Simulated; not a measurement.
A series of calculations on GaSb3

## 1. Relaxation

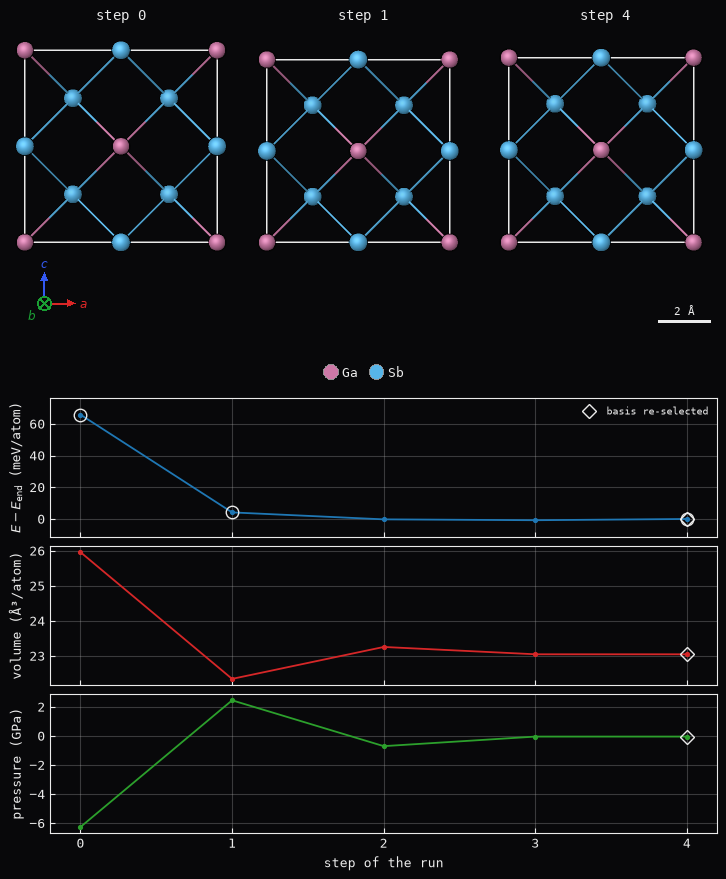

Frames of a relaxation of solid GaSb$_{3}$ (set up in Fm-3m) (coarse preliminary run), marked on the history of the run. Style: ball-and-stick. Shown: the conventional cell (4 times the calculation's cell), along the b axis. Lengths and directions refer to the drawn axes.

Theory: DFT PBEsol+D3(BJ), scalar-relativistic, plane waves, PAW. Set-up: plane-wave cutoff 420 eV; k-point mesh 6 × 6 × 6; occupations gaussian; smearing width 0.1 eV; no spin polarisation; cell and atoms relaxed; force threshold 0.05 eV/Å; at most 80 steps.

### What happens along the run?

The energy falls by 65.8 meV per atom in 3 accepted moves (4 points after the start). All forces vanish by symmetry, so only the cell relaxes. Pressure: −6.26 GPa at the start and −0.04 GPa at the end. At 1 point the geometry stayed and the basis and grid were re-selected for the new cell (energy shift of 0.8 meV per atom at most each time). No atom moves by more than 0.005 Å relative to the cell. Cell: a = b = c 7.461 → 7.171 Å (−3.9 %). Volume −11.2 %. Among the contacts that change: Sb–Sb 3.231 → 3.105 Å, Ga–Sb 3.231 → 3.105 Å. The space group stays Fm-3m (No. 225). Energy changes below include the shifts from bases selected anew. From step 0 to 1: volume −13.9 %, energy −61.7 meV per atom. From step 1 to 4: volume +3.1 %, energy −4.2 meV per atom.

## 2. Scan

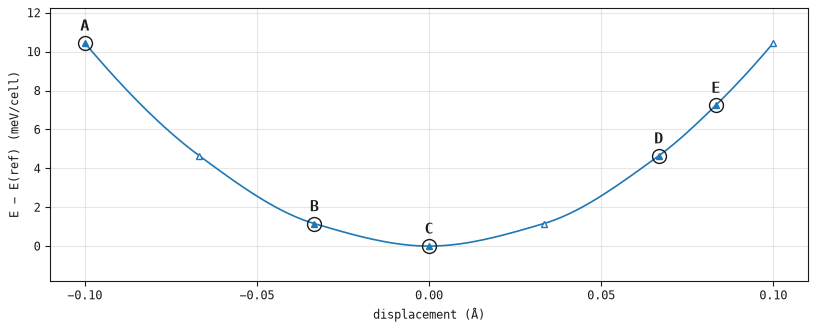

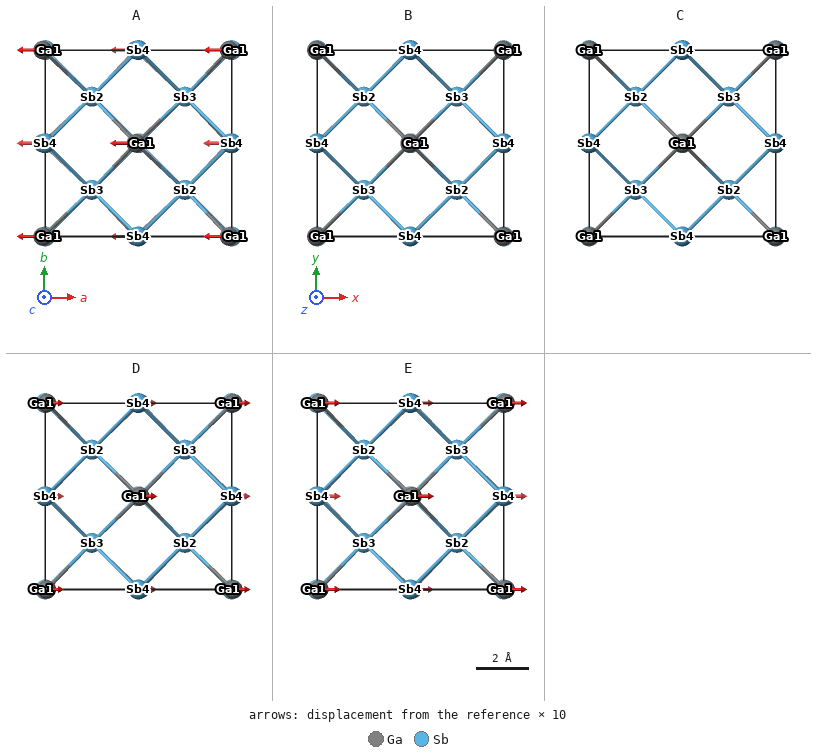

A crystal of GaSb₃ (Fm-3m): Ga1 (one in each cell of 4 atoms) is moved along Cartesian [1 0 0], all else fixed. The lettered frames are marked on the plot. Hollow markers are points alike by symmetry, not computed again. Style: ball-and-stick. Shown: the conventional cell (4 times the calculation's cell), along the c axis. Red arrows: displacements from the reference. Lengths and directions refer to the drawn axes.

These are results of DFT PBEsol+D3(BJ), scalar-relativistic, plane waves, PAW, not measurements. (plane-wave cutoff 420 eV; k-point mesh 12 × 12 × 12; occupations gaussian; smearing width 0.15 eV; no spin polarisation). Energies (free energies at the smearing named) are counted from the relaxed crystal.

**Read off the main features of the energy profile.**

Of the computed points the lowest is at the displacement 0.00 Å, 0.0 meV/cell. The end points stand at 10.4 meV/cell (−0.10 Å) and 10.4 meV/cell (0.10 Å). A fit over the points gives a curvature at zero of about 2.1 eV/Å². The well is symmetric. At the highest point the shortest interatomic distance is 3.05 Å, against 3.10 Å in the reference. The distortion takes the space group from Fm-3m to I4mm.

The computed points:

```csv
displacement (Å),E − E(ref) (meV/cell)
−0.1000,10.4
−0.0667,4.6
−0.0333,1.2
0.0000,0.0
0.0333,1.2
0.0667,4.6
0.0833,7.2
0.1000,10.4
```

Points that are alike by symmetry were computed once.

## 3. Scan

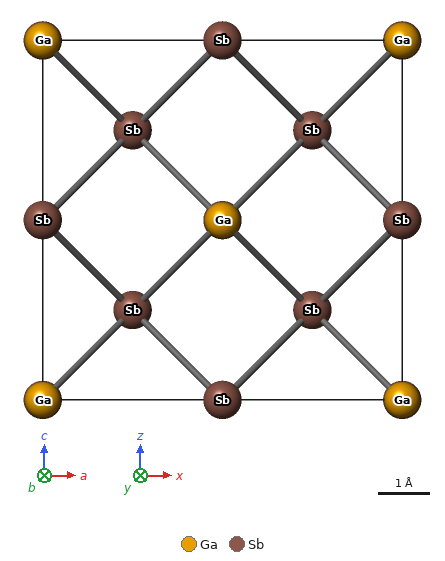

Energy scan for solid GaSb$_{3}$ (Fm-3m), in which the ratio of the cell's length along z to its lengths across, counted as 1 for the reference, is changed at fixed volume (a tetragonal or Bain path), with the atoms kept at their fractional coordinates. x, y and z are the Cartesian axes of the input. The picture shows the reference cell. Style: ball-and-stick. Shown: the conventional cell (4 times the calculation's cell), along the b axis. Lengths and directions refer to the drawn axes.

Level of theory: DFT PBEsol+D3(BJ), scalar-relativistic, plane waves, PAW. Set-up: plane-wave cutoff 420 eV; k-point mesh 14 × 14 × 14; occupations gaussian; smearing width 0.15 eV; no spin polarisation. Energies (free energies at the smearing named) are counted from the relaxed crystal.

```xyz
4
Lattice="0.0000 3.5855 3.5855 3.5855 0.0000 3.5855 3.5855 3.5855 0.0000" Properties=species:S:1:pos:R:3 pbc="T T T"
Ga    0.0000    0.0000    0.0000
Sb    1.7928    1.7928    1.7928
Sb    5.3783    5.3783    5.3783
Sb    3.5855    3.5855    3.5855
```

> Give the energy at each point (the relative ratio: 0.707, 0.780, 0.850, 1.000, 1.200, 1.300, 1.414).

| axial ratio over its reference value | E − E(ref) (meV/atom) |
| --- | --- |
| 0.707 | 112.1 |
| 0.780 | 33.0 |
| 0.850 | 11.1 |
| 1.000 | 0.0 |
| 1.200 | 32.0 |
| 1.300 | 39.7 |
| 1.414 | 45.7 |

The lowest computed point lies at the relative ratio 1.00 (0.0 meV/atom). The end points stand at 112.1 meV/atom (0.707) and 45.7 meV/atom (1.414). The distortion takes the space group from Fm-3m to I4/mmm. At the relative ratio 1.414 the cell of the drawing goes a 7.171 → 6.389 Å, b 7.171 → 6.389 Å, c 7.171 → 9.034 Å.

As a plot:

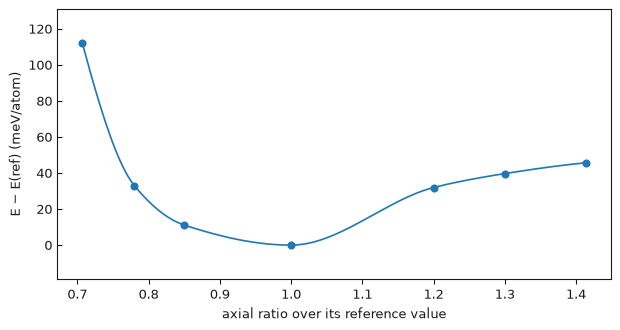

Wall-clock times with 4 atoms in the input, where recorded: PBEsol+D3(BJ) cell relaxation, 14 s; PBEsol+D3(BJ) single point (12 runs), 15 to 43 s each. They ran on one thread of Arm Neoverse V2. Launch command: `dft run input.yaml --threads 1 --pin off --max-ram 2560MiB --backend cpu --events-out ev --progress --plain --runs-dir out`. Each time covers all that its run computed. The hosts were shared, so the times are rough. The program was a development build.
